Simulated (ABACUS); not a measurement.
## Electronic-structure run of Cu (part 2 of 2)

Cu (1 atom in the cell); Kohn-Sham DFT of a periodic cell, PW91, PseudoDojo NC SR 0.4.1 PBE standard, no spin polarisation (ABACUS 3.10.1); cutoff 1251.72 eV, 10×10×10 k-mesh, fermi-dirac of 0.05 eV. The structure derives from an entry of the Crystallography Open Database.

Geometry of the input (Å; fractional positions):
```
0.0000  1.8075  1.8075
1.8075  0.0000  1.8075
1.8075  1.8075  0.0000
Cu 0.0000  0.0000  0.0000
```

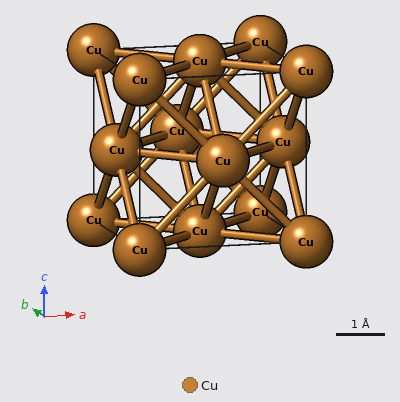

The structure (ball-and-stick view of the cell 4 times as large as that of the calculation, set on its symmetry axes, seen slightly off an axis).

What the program printed, continued:
```
----------------------------------------------------------
     Energy           Rydberg                 eV
----------------------------------------------------------
 E_KohnSham     -379.4046419947      -5162.0649787778
 E_Harris       -379.1014934052      -5157.9404306208
 E_Fermi        1.2657734233         17.2217309345
----------------------------------------------------------

 PW ALGORITHM --------------- ION=   1  ELEC=   4--------------------------------

 Density error is 0.000169320989387
                          Error Threshold = 2.30855913362e-06
----------------------------------------------------------
     Energy           Rydberg                 eV
----------------------------------------------------------
 E_KohnSham     -379.4055412715      -5162.0772140667
 E_Harris       -379.5955738679      -5164.6627401840
 E_Fermi        1.2686579827         17.2609773776
----------------------------------------------------------

 PW ALGORITHM --------------- ION=   1  ELEC=   5--------------------------------

 Density error is 0.000150717869149
                          Error Threshold = 8.91163102039e-07
----------------------------------------------------------
     Energy           Rydberg                 eV
----------------------------------------------------------
 E_KohnSham     -379.4054712746      -5162.0762617097
 E_Harris       -379.5831395899      -5164.4935631517
 E_Fermi        1.2685640491         17.2596993463
----------------------------------------------------------

 PW ALGORITHM --------------- ION=   1  ELEC=   6--------------------------------

 Density error is 2.28029248604e-06
                          Error Threshold = 7.93251942891e-07
----------------------------------------------------------
     Energy           Rydberg                 eV
----------------------------------------------------------
 E_KohnSham     -379.4054969731      -5162.0766113554
 E_Harris       -379.4182644618      -5162.2503219517
 E_Fermi        1.2674627481         17.2447153773
----------------------------------------------------------

 PW ALGORITHM --------------- ION=   1  ELEC=   7--------------------------------

 Density error is 3.05613388972e-06
                          Error Threshold = 1.20015394002e-08
----------------------------------------------------------
     Energy           Rydberg                 eV
----------------------------------------------------------
 E_KohnSham     -379.4054969894      -5162.0766115779
 E_Harris       -379.4182473799      -5162.2500895403
 E_Fermi        1.2674742084         17.2448713016
----------------------------------------------------------

 PW ALGORITHM --------------- ION=   1  ELEC=   8--------------------------------

 Density error is 2.78622162206e-06
                          Error Threshold = 1.20015394002e-08
----------------------------------------------------------
     Energy           Rydberg                 eV
----------------------------------------------------------
 E_KohnSham     -379.4054953283      -5162.0765889775
 E_Harris       -379.4181270979      -5162.2484530199
 E_Fermi        1.2674698811         17.2448124267
----------------------------------------------------------

 PW ALGORITHM --------------- ION=   1  ELEC=   9--------------------------------

 Density error is 4.76675393142e-08
                          Error Threshold = 1.20015394002e-08
----------------------------------------------------------
     Energy           Rydberg                 eV
----------------------------------------------------------
 E_KohnSham     -379.4054956306      -5162.0765930905
 E_Harris       -379.4074302054      -5162.1029143311
 E_Fermi        1.2672939351         17.2424185583
----------------------------------------------------------

 PW ALGORITHM --------------- ION=   1  ELEC=  10--------------------------------

 Density error is 3.55834184828e-08
                          Error Threshold = 2.50881785864e-10
----------------------------------------------------------
     Energy           Rydberg                 eV
----------------------------------------------------------
 E_KohnSham     -379.4054956153      -5162.0765928824
 E_Harris       -379.4065648148      -5162.0911400870
 E_Fermi        1.2672860296         17.2423109981
----------------------------------------------------------

 PW ALGORITHM --------------- ION=   1  ELEC=  11--------------------------------

 Density error is 5.73988183219e-08
                          Error Threshold = 1.87281149909e-10
----------------------------------------------------------
     Energy           Rydberg                 eV
----------------------------------------------------------
 E_KohnSham     -379.4054956489      -5162.0765933395
 E_Harris       -379.4076924254      -5162.1064820163
 E_Fermi        1.2672961177         17.2424482543
----------------------------------------------------------

 PW ALGORITHM --------------- ION=   1  ELEC=  12--------------------------------

 Density error is 1.555582885e-09
                          Error Threshold = 1.87281149909e-10
----------------------------------------------------------
     Energy           Rydberg                 eV
----------------------------------------------------------
 E_KohnSham     -379.4054956554      -5162.0765934280
 E_KS(sigma->0) -379.4053172311      -5162.0741658412
 E_Harris       -379.4049506249      -5162.0691779073
 E_band         -25.6734734763       -349.3055267302
 E_one_elec     -203.2456045194      -2765.2983149187
 E_Hartree      112.9576127892       1536.8671664113
 E_xc           -46.8322693748       -637.1857137687
 E_Ewald        -242.2848777018      -3296.4548759782
 E_entropy(-TS) -0.0003568486        -0.0048551737
 E_descf        0.0000000000         0.0000000000
 E_exx          0.0000000000         0.0000000000
 E_Fermi        1.2672667237         17.2420483283
----------------------------------------------------------

 charge density convergence is achieved
 final etot is -5162.0765934 eV
 EFERMI = 17.242048328 eV

 STATE ENERGY(eV) AND OCCUPATIONS    NSPIN == 1
 1/12 kpoint (Cartesian) = 0.0000 0.0000 0.0000 (1243 pws)
       1       -95.3441     0.00200000
       2       -52.6489     0.00200000
       3       -52.6489     0.00200000
       4       -52.6489     0.00200000
       5        7.88773     0.00200000
       6        14.3341     0.00200000
       7        14.3341     0.00200000
       8        14.3341     0.00200000
       9        15.1833     0.00200000
      10        15.1833     0.00200000
      11        40.0301        0.00000
      12        42.5020        0.00000
      13        42.5020        0.00000
      14        42.5020        0.00000
      15        44.9834        0.00000
      16        44.9834        0.00000
      17        44.9834        0.00000
      18        48.9138        0.00000
      19        53.5691        0.00000
      20        53.5691        0.00000

 2/12 kpoint (Cartesian) = 0.027663 0.027663 0.027663 (1209 pws)
       1       -95.3428      0.0160000
       2       -52.6592      0.0160000
       3       -52.6504      0.0160000
       4       -52.6504      0.0160000
       5        8.25065      0.0160000
       6        14.2587      0.0160000
       7        14.3997      0.0160000
       8        14.3997      0.0160000
       9        15.1600      0.0160000
      10        15.1600      0.0160000
      11        37.4024        0.00000
      12        40.7206        0.00000
      13        41.5938        0.00000
      14        41.5938        0.00000
      15        46.3936        0.00000
      16        46.3936        0.00000
      17        46.9489        0.00000
      18        50.7674        0.00000
      19        50.7674        0.00000
      20        51.1885        0.00000

 3/12 kpoint (Cartesian) = 0.055325 0.055325 0.055325 (1191 pws)
       1       -95.3393      0.0160000
       2       -52.6862      0.0160000
       3       -52.6545      0.0160000
       4       -52.6545      0.0160000
       5        9.29337      0.0160000
       6        14.1057      0.0160000
       7        14.4988      0.0160000
       8        14.4988      0.0160000
       9        15.1811      0.0160000
      10        15.1811      0.0160000
      11        32.2313        0.00000
      12        40.2468        0.00000
      13        40.4774        0.00000
      14        40.4774        0.00000
      15        46.9133        0.00000
      16        46.9686        0.00000
      17        46.9686        0.00000
      18        49.8408        0.00000
      19        49.8408        0.00000
      20        54.8342        0.00000

 4/12 kpoint (Cartesian) = 0.082988 0.082988 0.082988 (1188 pws)
       1       -95.3350      0.0160000
       2       -52.7195      0.0160000
       3       -52.6595      0.0160000
       4       -52.6595      0.0160000
       5        10.7882      0.0160000
       6        14.1421      0.0160000
       7        14.4559      0.0160000
       8        14.4559      0.0160000
       9        15.3925      0.0160000
      10        15.3925      0.0160000
      11        27.3805        0.00000
      12        39.4946        0.00000
      13        39.7344        0.00000
      14        39.7344        0.00000
      15        44.6464        0.00000
      16        44.6464        0.00000
      17        47.1153        0.00000
      18        53.1586        0.00000
      19        53.1586        0.00000
      20        57.4181        0.00000

 5/12 kpoint (Cartesian) = 0.11065 0.11065 0.11065 (1185 pws)
       1       -95.3315      0.0160000
       2       -52.7463      0.0160000
       3       -52.6636      0.0160000
       4       -52.6636      0.0160000
       5        11.9462      0.0160000
       6        14.3515      0.0160000
       7        14.3515      0.0160000
       8        15.0573      0.0160000
       9        15.6510      0.0160000
      10        15.6510      0.0160000
      11        23.2436    1.18954e-54
      12        38.7958        0.00000
      13        39.3613        0.00000
      14        39.3613        0.00000
      15        42.9877        0.00000
      16        42.9877        0.00000
      17        47.4514        0.00000
      18        57.2091        0.00000
      19        57.2091        0.00000
      20        60.5866        0.00000

 6/12 kpoint (Cartesian) = 0.13831 0.13831 0.13831 (1194 pws)
       1       -95.3301     0.00800000
       2       -52.7566     0.00800000
       3       -52.6652     0.00800000
       4       -52.6652     0.00800000
       5        12.2202     0.00800000
       6        14.3051     0.00800000
       7        14.3051     0.00800000
       8        15.7607     0.00800000
       9        15.7607     0.00800000
      10        16.2786     0.00800000
      11        21.0491    6.84159e-36
      12        38.5233        0.00000
      13        39.2624        0.00000
      14        39.2624        0.00000
      15        42.3883        0.00000
      16        42.3883        0.00000
      17        47.5939        0.00000
      18        60.6235        0.00000
      19        60.6235        0.00000
      20        62.8094        0.00000

[... levels at 6 further k points ...]

------------------------------------------------------------------------------------------
 TOTAL-FORCE (eV/Angstrom)
------------------------------------------------------------------------------------------
                       Cu1         0.0000000000         0.0000000000         0.0000000000
------------------------------------------------------------------------------------------

----------------------------------------------------------------
 TOTAL-STRESS (KBAR)
----------------------------------------------------------------
        12.2920519617        -0.0000000000         0.0000000000
        -0.0000000000        12.2920519617         0.0000000000
        -0.0000000000         0.0000000000        12.2920519617
----------------------------------------------------------------
 TOTAL-PRESSURE: 12.292052 KBAR

 --------------------------------------------
 !FINAL_ETOT_IS -5162.0765934280161673 eV
 --------------------------------------------
```

Standard output:
```
ABACUS v3.10.1

               Atomic-orbital Based Ab-initio Computation at UStc

 dft_functional readin is: GGA_X_PW91+GGA_C_PW91
 dft_functional in pseudopot file is: PBE
 Please make sure this is what you need

%%%%%%%%%%%%%%%%%%%%%%%%%%%%%%%%%%%%%%%%%%%%%%%%%%%%%%%%%%%%%%%%%%%%%%%%%%%%%%%%%%%%%%%%%%%%%%%%%%%%%%%%%
 Warning: the number of valence electrons in pseudopotential > 11 for Cu: [Ar] 3d10 4s1
 Pseudopotentials with additional electrons can yield (more) accurate outcomes, but may be less efficient.
 If you're confident that your chosen pseudopotential is appropriate, you can safely ignore this warning.
%%%%%%%%%%%%%%%%%%%%%%%%%%%%%%%%%%%%%%%%%%%%%%%%%%%%%%%%%%%%%%%%%%%%%%%%%%%%%%%%%%%%%%%%%%%%%%%%%%%%%%%%%

 UNIFORM GRID DIM        : 30 * 30 * 30
 UNIFORM GRID DIM(BIG)   : 30 * 30 * 30
func,idGGA_X_PW91 109
func,idGGA_C_PW91 134
 ---------------------------------------------------------
 Self-consistent calculations for electrons
 ---------------------------------------------------------
 SPIN    KPOINTS         PROCESSORS  THREADS
 1       47              4           4
 ---------------------------------------------------------
 Use plane wave basis
 ---------------------------------------------------------
 ELEMENT NATOM       XC
 Cu      1
 ---------------------------------------------------------
 Initial plane wave basis and FFT box
 ---------------------------------------------------------
 -------------------------------------------
 SELF-CONSISTENT :
 -------------------------------------------
 START CHARGE      : atomic
 ITER       ETOT/eV          EDIFF/eV         DRHO
 DA1     -5.16018055e+03   0.00000000e+00   2.8287e-01
 DA2     -5.16117118e+03  -9.90627295e-01   3.8734e-01
 DA3     -5.16206498e+03  -8.93799975e-01   4.3863e-04
 DA4     -5.16207721e+03  -1.22352889e-02   1.6932e-04
 DA5     -5.16207626e+03   9.52357033e-04   1.5072e-04
 DA6     -5.16207661e+03  -3.49645758e-04   2.2803e-06
 DA7     -5.16207661e+03  -2.22508660e-07   3.0561e-06
 DA8     -5.16207659e+03   2.26004031e-05   2.7862e-06
 DA9     -5.16207659e+03  -4.11302892e-06   4.7668e-08
 DA10    -5.16207659e+03   2.08128164e-07   3.5583e-08
 DA11    -5.16207659e+03  -4.57123262e-07   5.7399e-08
 DA12    -5.16207659e+03  -8.84732247e-08   1.5556e-09
----------------------------------------------------------------
 TOTAL-STRESS (KBAR)
----------------------------------------------------------------
        12.2920519617        -0.0000000000         0.0000000000
        -0.0000000000        12.2920519617         0.0000000000
        -0.0000000000         0.0000000000        12.2920519617
----------------------------------------------------------------
 TOTAL-PRESSURE: 12.292052 KBAR
```

Key numbers:

| quantity | value |
| --- | --- |
| outcome | converged |
| space group (tolerance 0.01 Å) | Fm-3m (225) |
| electrons treated | 19 |
| free energy | −5162.0766 eV |
| Fermi energy of the self-consistent step | 17.242 eV |
| gap on the k-point mesh | none (metallic) |
| pressure | 1.23 GPa |
| largest force (length of the vector) | under 0.001 eV/Å |

Hardware: 4 MPI ranks of Intel Xeon Platinum 8375C (Ice Lake). The host was shared with other jobs.
